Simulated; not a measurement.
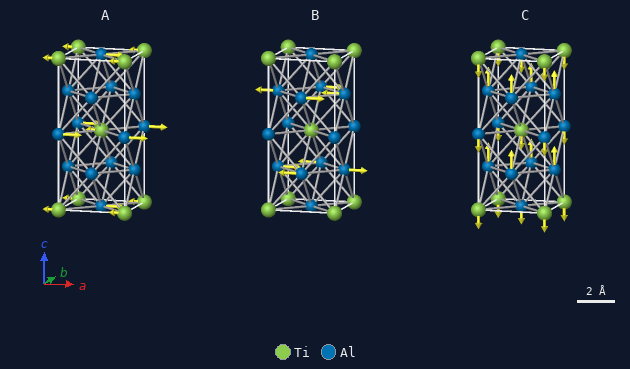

Modes of solid TiAl$_{3}$ relaxed at 7 GPa, space group I4/mmm (No. 139), at the zone centre (one member of each degenerate set). The yellow arrows give the relative displacements of the atoms. A ball-and-stick model of the conventional cell (2 times the calculation's cell), seen slightly off an axis. Lengths and directions refer to the drawn axes.

All numbers below come from DFT PBEsol, scalar-relativistic, plane waves, PAW.

The frequencies depend somewhat on the k-mesh and the smearing.

### Which are infrared-active and which Raman-active?

A is E_u, infrared-active by symmetry (377 cm⁻¹). B is E_g, Raman-active by symmetry (373 cm⁻¹). C is A₂u, infrared-active by symmetry (362 cm⁻¹). The crystal has a centre of inversion, so no mode is both. In a metal the free carriers screen the infrared response.

The PBEsol phonon run behind this needed 4.3 min of wall time on one thread of Intel Xeon Platinum 8488C (Sapphire Rapids), with a peak memory of 2.1 GiB. The host was shared, so the time is rough. The program was a development build.
